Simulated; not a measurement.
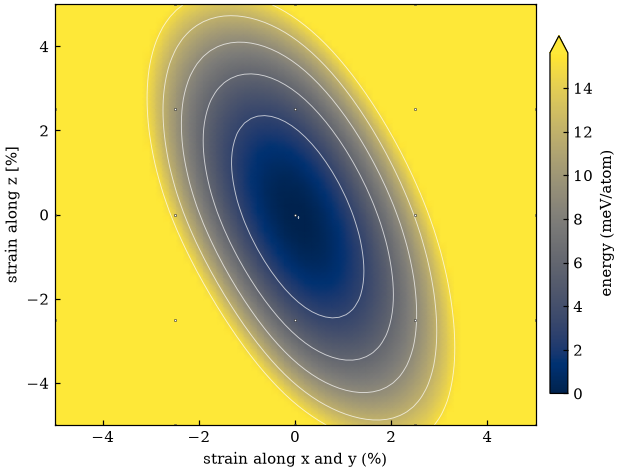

GaSb (F-43m, No. 216; 2 atoms in the cell). The cell is strained homogeneously, by one strain along x and y and another along z, with fractional coordinates fixed (x, y and z along the cube axes). First axis: strain along x and y. Second axis: strain along z. The scan uses a 5 × 5 grid. Points are written as (first, second). Energies: meV/atom, counted from the lowest grid point. All numbers below come from DFT PBEsol, scalar-relativistic, plane waves, PAW. Settings: cutoff 420 eV, k-mesh 18×18×18, gaussian smearing 0.15 eV, no spin polarisation.

Drawn: a smooth colour map with a few white contour lines, dots at the grid points, one colour for all values above the top of the scale. Between grid points the surface is interpolated.

> Estimate the clamped-ion elastic constants that this map fixes.

With the cell volume of 57.1 Å³, the curvatures of the interpolated surface at its minimum give C₁₁ + C₂₂ + 2C₁₂ ≈ 240 GPa, C₃₃ ≈ 81 GPa and C₁₃ + C₂₃ ≈ 74 GPa (clamped ions, Cartesian axes of the cell). A stretch of 1 % along z with free sides (kept equal in x and y) would change the in-plane lengths by about −0.31 %.
